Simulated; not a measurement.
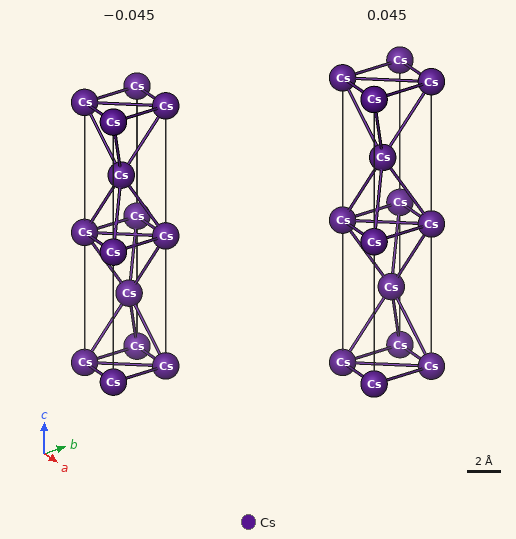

Crystalline Cs (set up in P6_3/mmc), under equal strain along all axes (cell held, atoms fixed by symmetry), with energies (extrapolated to zero smearing) counted from the relaxed crystal, which is the row at zero. The picture shows the first and the last member. A ball-and-stick model of the cell of the calculation, seen slightly off an axis.

Computed with an electronic-structure code: DFT PBEsol, scalar-relativistic, plane waves, PAW. Set-up: plane-wave cutoff 420 eV; k-point mesh 12 × 12 × 4; occupations gaussian; smearing width 0.1 eV; no spin polarisation.

```
strain  energy (meV/atom)  a (Å)   c (Å)
−0.045              14.32  5.125  16.756
 −0.03               6.13  5.206  17.020
−0.015               1.47  5.286  17.283
   0.0               0.00  5.367  17.546
 0.015               1.42  5.447  17.809
  0.03                  ?      ?       ?
 0.045              11.75  5.608  18.336
```

Q: One row is withheld. What does the calculation give there?

A: A parabola through three neighbouring rows (0.0, 0.015, 0.045) gives, with Lagrange weights, (−0.3333)(0.00) + (1.0000)(1.42) + (0.3333)(11.75) = 5.34 meV/atom. The calculation gives 5.43 meV/atom (a = 5.528 Å, c = 18.072 Å). The estimate is 0.09 meV/atom too low. From the first member to the last: Cs–Cs 5.129 → 5.612 Å.

The whole series:

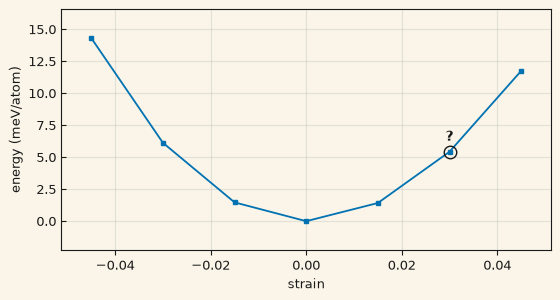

Time and hardware: 7 of the runs behind this (PBEsol single point; inputs of 4 atoms) took 32 to 46 s of wall time each (median 37 s), on one thread of Arm Neoverse V1. Launch command: `dft run input.yaml --threads 1 --pin off --max-ram 2560MiB --backend cpu --events-out ev --progress --plain --runs-dir out`. The hosts were shared, and the program was a development build.
